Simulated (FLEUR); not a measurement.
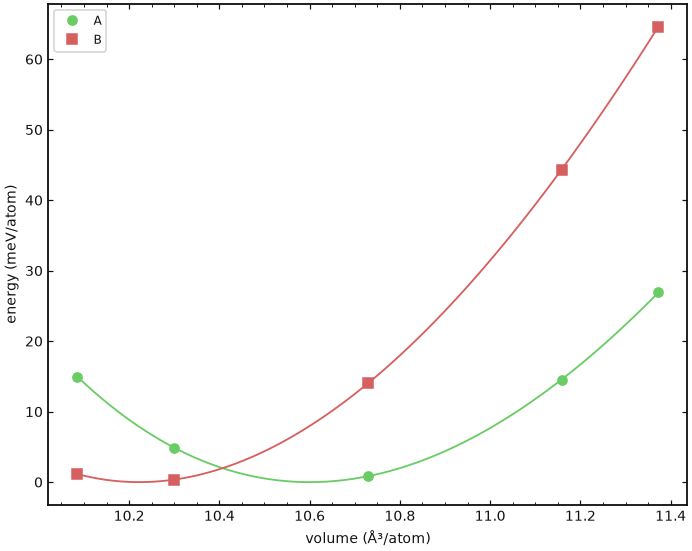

The plot gives the computed energy against volume, with one curve for each functional, for CuO (space group C2/c). The labels are replaced by letters. In alphabetical order the cases are: LDA; PBEsol.

Computed with FLEUR MaX-R8.1 (later development tree): all-electron LAPW DFT, no spin polarisation; energies at scaled volumes of the given cell, shape and fractions fixed, counted from the fit's minimum, third-order Birch-Murnaghan fit. All runs: no spin polarisation.

- k mesh: 9×9×5
- occupations: Fermi–Dirac
- smearing width: 0.05 eV
- potentials: all electron

Question: Which letter stands for which functional?

Answer: A: PBEsol; B: LDA.

Limits of the calculation: the atomic fractions, and in a volume scan the shape, are frozen while scaling, which makes layered, chain and framework solids too stiff.
